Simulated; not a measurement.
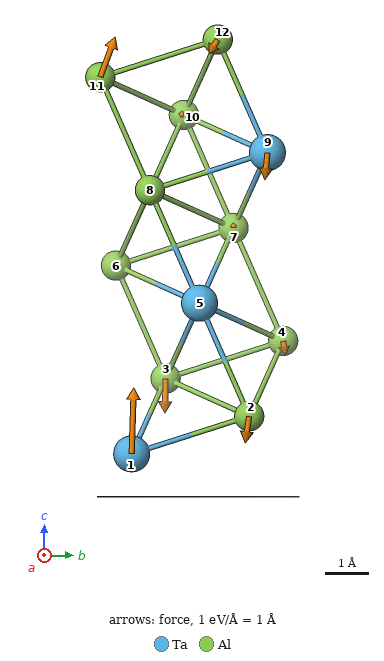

Starting geometry of a slab of composition TaAl$_{3}$ (cut from the I4/mmm phase) with the computed forces as orange arrows. Style: ball-and-stick. Shown: the cell of the calculation, outlined in the plane, without the vacuum, along the a axis.

The slab is the (1 0 1) face of TaAl3.

Level of theory: DFT PBE, scalar-relativistic, plane waves, PAW. (plane-wave cutoff 420 eV; k-point mesh 10 × 8 × 1; occupations gaussian; smearing width 0.1 eV; no spin polarisation; dipole correction; atoms relaxed in a fixed cell; force threshold 0.02 eV/Å; at most 60 steps)

> Is this structure relaxed? If not, where do the atoms go?

It isn't relaxed: the largest force vector, on Ta1, is 1.56 eV/Å. The final displacements follow the starting forces only in part (cosine between the two patterns 0.82). The atom that moves furthest relative to the layer's centre is Al11 (0.20 Å along the normal (+c)). By element the largest moves are Al 0.20 Å, Ta 0.17 Å. The cell stays as it was. Near-neighbour distances that change, for instance: Ta1–Al4 2.882 → 2.708 Å, Al8–Al11 2.882 → 3.049 Å, Ta9–Al11 2.729 → 2.886 Å, Al11–Al12 2.882 → 2.758 Å. Among the angles between lasting bonds that change: Al2–Ta1–Al3 118.3° → 128.5°, Al2–Ta1–Al4 96.0° → 103.2°, Al11–Al12–Al11 123.5° → 129.9°. After 4 geometry steps the energy has fallen by 0.328 eV per cell of the calculation. Largest force component: 1.6 eV/Å at the start, 0.0067 eV/Å at the end. Cost: 5.2 min on 2 threads of Arm Neoverse V1, on a shared host, peak memory 1 GiB.
